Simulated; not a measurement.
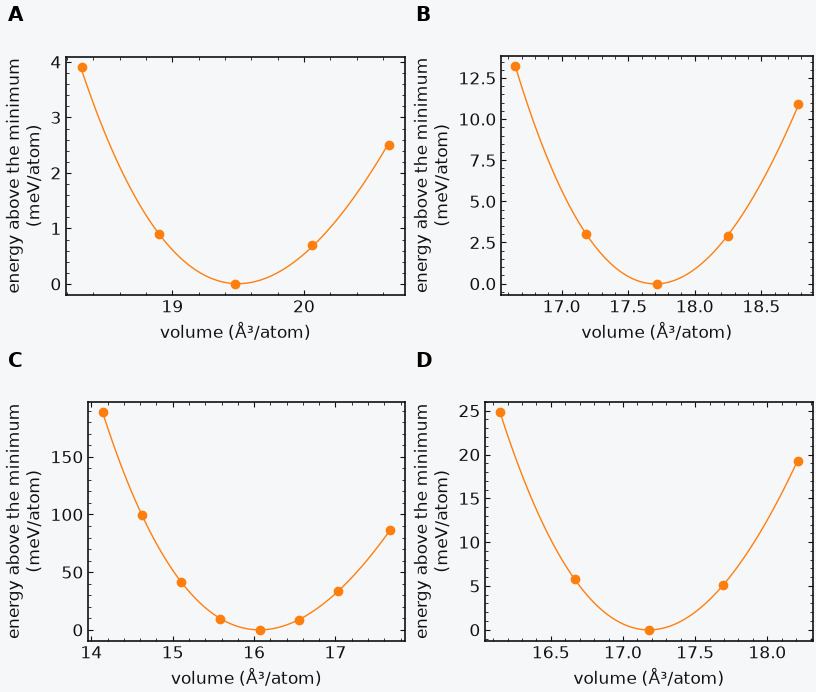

Each panel shows the energy above the minimum against volume for one of these solids: CsClO₃, R3m (No. 160); Ga, I-43d (No. 220); ScAg₄, I4/m (No. 87); ZrAsRu, P-62m (No. 189).

Calculation: third-order Birch-Murnaghan fit to density functional energies at scaled volumes of the given relaxed cell, shape and atoms relaxed at each volume (as far as symmetry leaves them free); energies count from the fitted minimum; plane waves with PAW datasets, Γ-centred k mesh. Level: PBEsol, no spin polarisation.

Q: Which panel belongs to which solid?

A: A is CsClO₃ (energy above the minimum from 0.0 meV/atom to 3.9 meV/atom, V0 19.5 Å³/atom, B0 14.2 GPa); B is Ga (energy above the minimum from 0.0 meV/atom to 13.2 meV/atom, V0 17.7 Å³/atom, B0 60.1 GPa); C is ZrAsRu (energy above the minimum from 0.0 meV/atom to 188.4 meV/atom, V0 16.07 Å³/atom, B0 206 GPa); D is ScAg₄ (energy above the minimum from 0.0 meV/atom to 24.8 meV/atom, V0 17.18 Å³/atom, B0 113 GPa).

Run times: 23 of the runs behind this (inputs of 5 to 9 atoms) needed 14 s to 3.3 min of wall time each (median 73 s), on 1 to 2 threads of Arm Neoverse V1 or Arm Neoverse V2. The hosts were shared, and the program was a development build.
